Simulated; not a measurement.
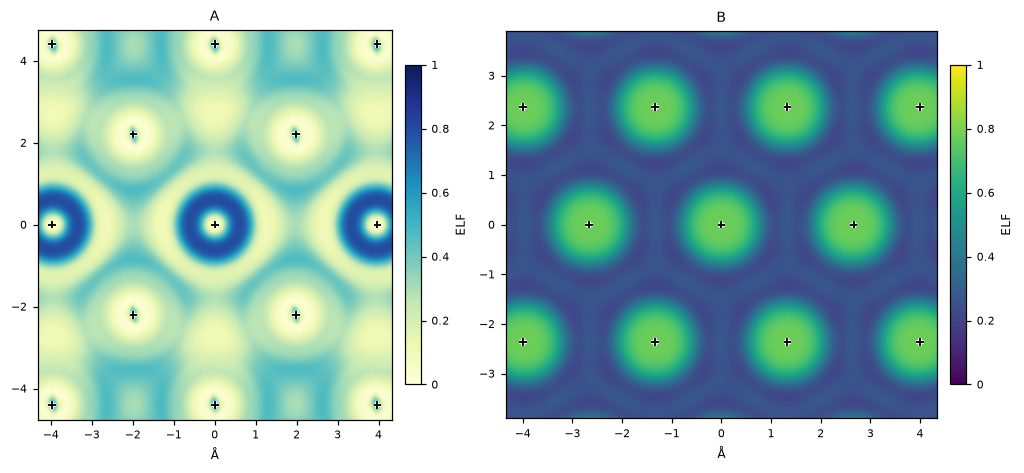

The electron localisation function of 2 systems, each on a plane through atoms (crosses mark nuclei in the plane).

Level of theory: DFT, LDA, PAW with the program's default frozen-core files, scalar-relativistic.

System 1: ZrGa$_{3}$, the (100) plane of the conventional cell. Space group I4/mmm; changed on purpose from its base cell (zz strain of +1 %, PAW files); computed pressure about −6 GPa in this cell; computed without spin polarisation.

```cif
data_structure
_symmetry_space_group_name_H-M 'P 1'
_symmetry_Int_Tables_number 1
_cell_length_a 3.9710
_cell_length_b 3.9710
_cell_length_c 8.8163
_cell_angle_alpha 90.000
_cell_angle_beta 90.000
_cell_angle_gamma 90.000
_cell_volume 139.02
loop_
_atom_site_label
_atom_site_type_symbol
_atom_site_fract_x
_atom_site_fract_y
_atom_site_fract_z
_atom_site_occupancy
Zr1 Zr 0.00000 0.00000 0.00000 1
Zr2 Zr 0.50000 0.50000 0.50000 1
Ga1 Ga 0.00000 0.00000 0.50000 1
Ga2 Ga 0.50000 0.50000 0.00000 1
Ga3 Ga 0.00000 0.50000 0.25000 1
Ga4 Ga 0.50000 0.00000 0.75000 1
Ga5 Ga 0.50000 0.00000 0.25000 1
Ga6 Ga 0.00000 0.50000 0.75000 1
```

System 2: Rh, the (101) plane of the conventional cell. Space group R-3m; changed on purpose from its base cell (equal xy, yz and zx shear strains of +2 %, PAW files); computed pressure about −11 GPa in this cell; computed without spin polarisation.

**Which map belongs to which system?**

Panel A is system 1, ZrGa$_{3}$: the plane holds Zr and Ga. Zr–Ga (2.97 Å): the ELF is about 0.30 at the midpoint; no shared electron pair shows on this line. Panel B is system 2, Rh: the plane holds Rh. Rh–Rh (2.66 Å): the ELF is about 0.30 at the midpoint (no localised pair shows between them).

Of two timed runs behind this, the shorter needed 3.6 s of wall time and the longer 17 s, on one thread of Intel Xeon 6975P-C (Granite Rapids). Launch command of the longer: `dft run input.yaml --threads 1 --pin off --max-ram 4096MiB --backend cpu --events-out ev --progress --plain --runs-dir out`. The hosts were shared, and the program was a development build.
